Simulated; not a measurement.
Consider BaMn2Bi2.

```cif
data_structure
_symmetry_space_group_name_H-M 'P 1'
_symmetry_Int_Tables_number 1
_cell_length_a 3.9255
_cell_length_b 3.9255
_cell_length_c 14.2134
_cell_angle_alpha 90.000
_cell_angle_beta 90.000
_cell_angle_gamma 90.000
_cell_volume 219.03
loop_
_atom_site_label
_atom_site_type_symbol
_atom_site_fract_x
_atom_site_fract_y
_atom_site_fract_z
_atom_site_occupancy
Bi1 Bi 0.50000 0.50000 0.13070 1
Bi2 Bi 0.00000 0.00000 0.63070 1
Bi3 Bi 0.00000 0.00000 0.36930 1
Bi4 Bi 0.50000 0.50000 0.86930 1
Ba1 Ba 0.00000 0.00000 0.00000 1
Ba2 Ba 0.50000 0.50000 0.50000 1
Mn1 Mn 0.00000 0.50000 0.25000 1
Mn2 Mn 0.50000 0.00000 0.75000 1
Mn3 Mn 0.50000 0.00000 0.25000 1
Mn4 Mn 0.00000 0.50000 0.75000 1
```

Space group I4/mmm; a structure from a database of computed crystals, not necessarily the ambient phase; computed pressure about 10 GPa in this cell; the SCF solution may not be the lowest one; the program warned that another magnetic order may lie lower; spin-polarised.

These are results of Kohn-Sham DFT of a periodic cell, PBEsol, built-in PAW, not measurements.

> What will maps of the valence pseudo-density, electron localisation function and spin density show?

Mn–Bi (2.59 Å): the density is about 0.42 e/Å³ at the midpoint; the ELF is about 0.40 at the midpoint.
The spin density sits on Mn: +2.3 μB (×4) in one cell of 10 atoms, with smaller moments on other sites: Bi (up to −0.06 μB): parallel moments (a ferromagnetic arrangement) in this solution. The cell of the calculation (5 atoms) carries 4.4 μB of net spin moment.

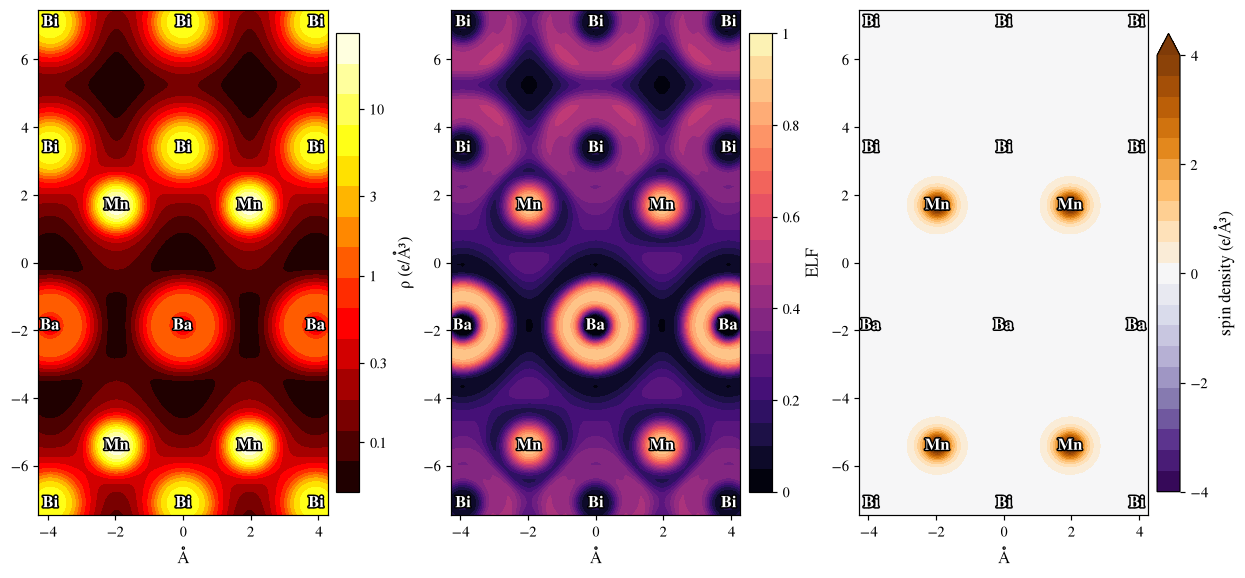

Computed valence pseudo-density, electron localisation function and spin density on the (010) plane of the conventional cell, in this order. 

Time and hardware: the PBEsol cell relaxation behind this (5 atoms in its input) took 4.6 min (wall time) on 2 threads of Intel Xeon Platinum 8488C (Sapphire Rapids), with a peak memory of 0.98 GiB. Command: `dft run input.yaml --threads 2 --pin off --max-ram 5632MiB --backend cpu --events-out ev --progress --plain --runs-dir out`. The host was shared with other jobs. The program was a development build.
